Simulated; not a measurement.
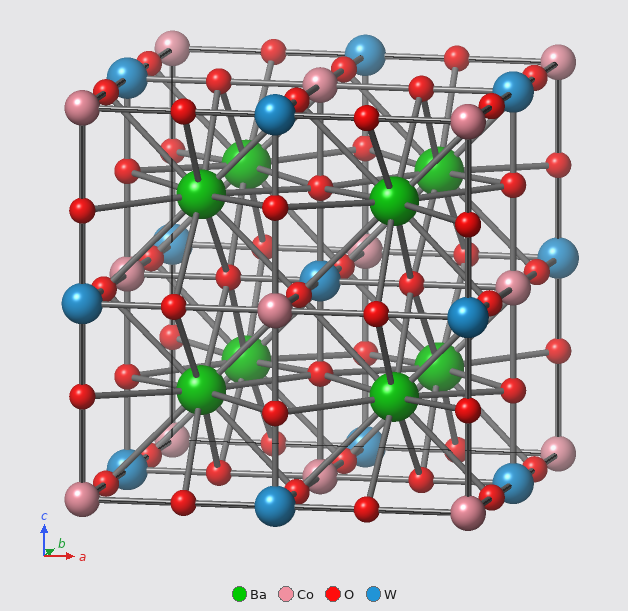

Crystal structure, ball-and-stick style, seen slightly off an axis. The outline marks the conventional unit cell.

Lattice parameters: a = 8.03 Å, b = 8.03 Å, c = 8.03 Å, α = 90.00°, β = 90.00°, γ = 90.00°.

The composition is Ba2CoWO6.

Question: Which Bravais lattice does it have?

Answer: Face-centred cubic.

Question: Space group?

Answer: Fm-3m (No. 225), with Ba on 8c, Co on 4a, O on 24e and W on 4b.

Question: Name the structure type.

Answer: Double perovskite (elpasolite, K₂NaAlF₆ type).

Question: How is Ba coordinated?

Answer: Twelve O in a cuboctahedral arrangement at about 2.8 Å.

Question: In how many dimensions do the bonds extend?

Answer: The bonds build a three-dimensional framework.

The picture shows a structure as deposited in the Crystallography Open Database, scaled to 97.2 % of the listed volume; the geometry isn't optimised. It was the input of a calculation with the program.

At this level of theory the cell isn't at rest (compressed, at 4 GPa), so its distances can differ from those at equilibrium, the more so the softer the solid.

Run time: the run behind this (10 atoms in its input) took 61 s on 2 threads (processor not recorded). The program was a development build.
